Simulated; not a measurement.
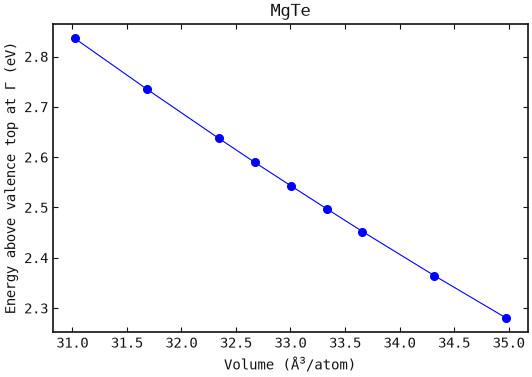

Lowest conduction level at Γ, counted from the valence-band top at Γ.

System: wurtzite MgTe, space group P6_3mc, 4 atoms in the cell. The cell is scaled at fixed shape and fractional positions. At 33.00 Å³/atom, a = 4.540 Å, c = 7.395 Å (hexagonal axes). Method: PBE, built-in PAW set, no spin polarisation, no spin-orbit coupling, 9×9×5 k mesh, 420 eV cutoff, Fermi-Dirac smearing of 0.03 eV.

### How does this level move from 31.02 Å³/atom to 34.98 Å³/atom?

Γ falls by 0.56 eV.

### What is the deformation potential dE/d ln V?

A straight line against ln V has a slope of −4.6 eV at Γ.

The values:
```
       volume  Γ (eV)  pressure (GPa)
31.02 Å³/atom    2.84             4.5
31.68 Å³/atom    2.74             3.5
32.34 Å³/atom    2.64             2.5
32.67 Å³/atom    2.59             2.1
33.00 Å³/atom    2.54             1.7
33.33 Å³/atom    2.50             1.3
33.66 Å³/atom    2.45             0.9
34.32 Å³/atom    2.36             0.2
34.98 Å³/atom    2.28            −0.4
```

Spin-orbit coupling is left out, which matters for Te. LDA, GGA and most meta-GGA functionals understate gaps.

Time and hardware: 9 timed runs behind this (inputs of 4 atoms) needed 9.7 to 76 s of wall time each (median 15 s), on one thread of Arm Neoverse V1 or Intel Xeon Platinum 8488C (Sapphire Rapids), where recorded. Some hosts were shared with other jobs. The program was a development build.
